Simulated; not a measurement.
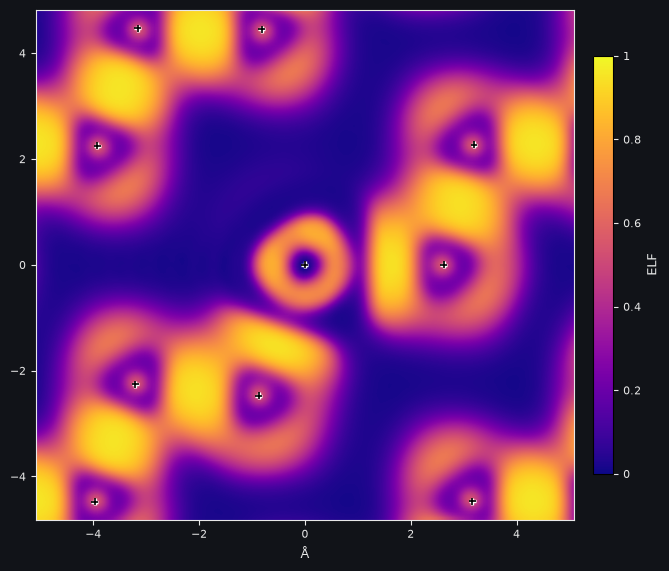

The electron localisation function on a plane through atoms (crosses mark nuclei in the plane).

Method: DFT PBE, scalar-relativistic, plane waves, PAW.

Candidates:
A. CaMoO4, a = 6.89 Å, b = 6.89 Å, c = 7.47 Å, α = 90.00°, β = 90.00°, γ = 114.28°. Space group I4₁/a; a structure from a database of computed crystals, not necessarily the ambient phase; computed without spin polarisation.
B. ScSi31 (cell with a defect), a = 9.47 Å, b = 9.47 Å, c = 9.47 Å, α = 109.47°, β = 109.47°, γ = 109.47°. Spin-polarised.

**Which system is this?**

Candidate B: ScSi31 on the (011̄) plane of the calculation cell, which holds Sc and Si. Si–Si (2.34 Å): the ELF peaks at about 0.95 between the atoms. Sc–Si (2.63 Å): the ELF peaks at about 0.95 in the valence shell of Si, 1.0 Å from its nucleus, and is about 0.75 at the midpoint.

Wall-clock times: PBE single point (24 atoms), 2.7 s on 8 threads of Arm Neoverse V1; PBE relaxation (32 atoms), 27 s on 8 threads of Arm Neoverse V2. Each time covers all that its run computed. The hosts were shared with other jobs. The program was a development build.
